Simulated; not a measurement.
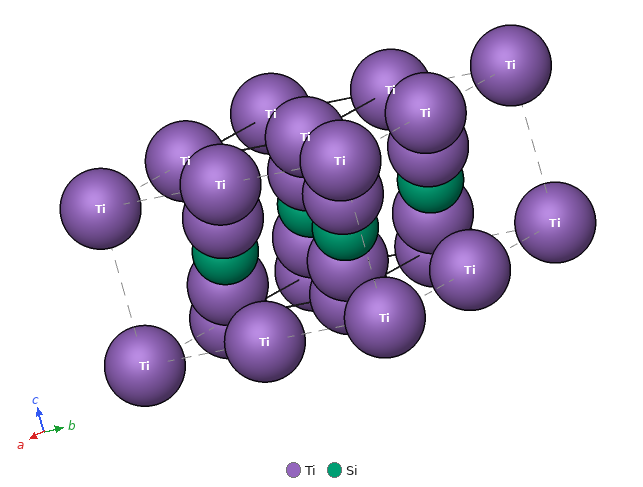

View slightly off an axis, drawn as a spheres-only model. A block of 2×2×1 cells is shown, with one simulation cell in solid outline.

This input was run:
```yaml
crystal:
  lattice:
    - [0.0, 3.107973839, 2.9836548854]
    - [3.107973839, 0.0, 2.9836548854]
    - [3.107973839, 3.107973839, 0.0]
  atoms:
    - { symbol: Ti, position: [0.75, 0.75, 0.75], spin: 0.19 }
    - { symbol: Ti, position: [0.25, 0.25, 0.25], spin: 0.19 }
    - { symbol: Ti, position: [0.0, 0.0, 0.0], spin: 0.8 }
    - { symbol: Si, position: [0.5, 0.5, 0.5] }
basis:
  ecutwfc: 420
kpoints:
  mp_grid: { grid: [14, 14, 14] }
hamiltonian:
  xc: pbesol
scf:
  occupations: { method: gaussian, width: 0.15 }
output:
  forces: true
  stress: true
  eigenvalues: true
  populations: true
magnetization:
  spin_polarized: true
```
Run as:
```sh
dft run input.yaml --threads 1 --pin off --max-ram 2560MiB --backend cpu --events-out ev --progress --plain --runs-dir out
```

Method used: DFT PBEsol, scalar-relativistic, plane waves, PAW. It ran with plane waves up to 420 eV, k-mesh 14×14×14, Gaussian smearing of 0.15 eV, collinear spins.

Is it conducting or gapped at this level?

Answer. No gap: in this calculation bands cross the Fermi level.

Under what pressure is the structure?

Answer. The computed pressure is 6.2 GPa (compressed: it would expand). The stress isn't hydrostatic: its largest component is 7.3 GPa in size.

Does it come out magnetic?

Answer. Yes: the net moment is 1.1 μB and the absolute magnetisation 1.2 μB for the cell drawn.

Origin of the cell: a structure listed in the Materials Project. The cell was then strained or its atoms displaced on purpose. It was run through an electronic-structure code as a DFT input.

At this level of theory the cell isn't at rest (compressed, at 6 GPa), so its distances can differ from those at equilibrium, the more so the softer the solid, and its magnetic state may change on relaxation.

Run time: the PBEsol single point behind this (4 atoms in its input) took 43 s on one thread of Intel Xeon Platinum 8488C (Sapphire Rapids), with a peak memory of 0.85 GiB. The host was shared, so the time is rough. The program was a development build.
